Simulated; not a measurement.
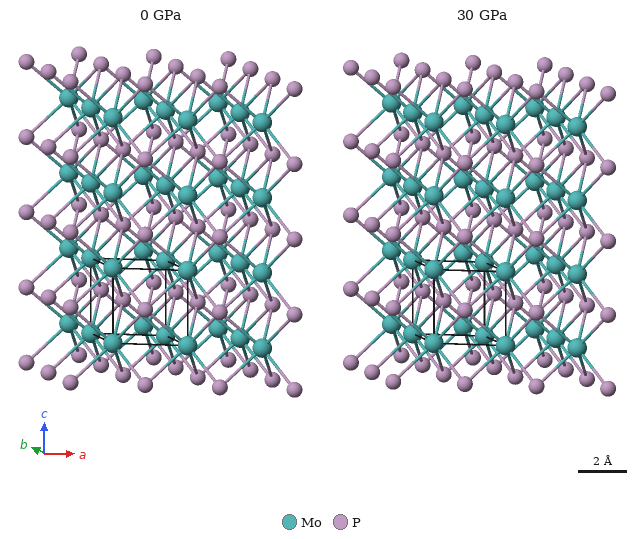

Crystalline MoP (set up in P-6m2), relaxed (cell and atoms) at several target pressures. The picture shows the first and the last member. The picture is a ball-and-stick view of the cell of the calculation, repeated 2 × 2 × 3 with one cell outlined, seen slightly off an axis.

Computed with an electronic-structure code: PBEsol, built-in PAW. (plane-wave cutoff 420 eV; k-point mesh 10 × 10 × 8; occupations fermi-dirac; smearing width 0.05 eV; no spin polarisation; cell and atoms relaxed; force threshold 0.01 eV/Å)

```json
{"pressure (GPa)": "0", "volume (Å³/atom)": "14.123", "a (Å)": "3.207", "c (Å)": "3.172"}
{"pressure (GPa)": "2", "volume (Å³/atom)": "?", "a (Å)": "?", "c (Å)": "?"}
{"pressure (GPa)": "5", "volume (Å³/atom)": "13.837", "a (Å)": "3.180", "c (Å)": "3.159"}
{"pressure (GPa)": "10", "volume (Å³/atom)": "13.579", "a (Å)": "3.156", "c (Å)": "3.148"}
{"pressure (GPa)": "20", "volume (Å³/atom)": "13.128", "a (Å)": "3.113", "c (Å)": "3.128"}
{"pressure (GPa)": "30", "volume (Å³/atom)": "12.743", "a (Å)": "3.076", "c (Å)": "3.110"}
```

### Estimate the missing row from the others, and compare with the calculation.

Murnaghan's form V = V₀(1 + B′P/B₀)^(−1/B′), with V₀ = 14.123 Å³ from the row at zero pressure, fits the other rows with B₀ = 235 GPa and B′ = 4.09 (largest miss 0.001 Å³). At 2 GPa it gives 14.123 × (1 + 4.09 × 2/235)^(−1/4.09) = 14.005 Å³ per atom. The calculation gives 14.005 Å³/atom (a = 3.196 Å, c = 3.167 Å). The estimate is right to the digits shown. From the first member to the last: Mo–Mo 3.207 → 3.076 Å, Mo–P 2.438 → 2.361 Å.

The whole series:

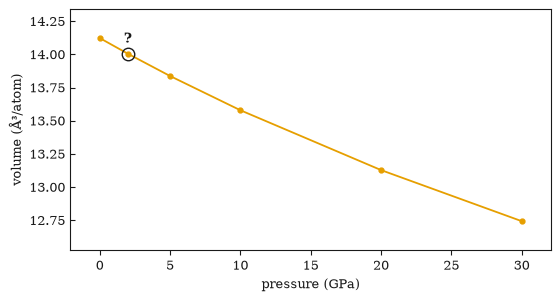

Whether another phase lies lower wasn't checked.

Cost: 6 timed runs behind this (PBEsol cell relaxation; inputs of 2 atoms) needed 7.3 to 10 s of wall time each (median 8.7 s), on 2 threads of Arm Neoverse V2. Launch command: `dft run input.yaml --threads 2 --pin off --max-ram 5632MiB --backend cpu --events-out ev --progress --plain --runs-dir out`. The hosts were shared, so the times are rough. The program was a development build.
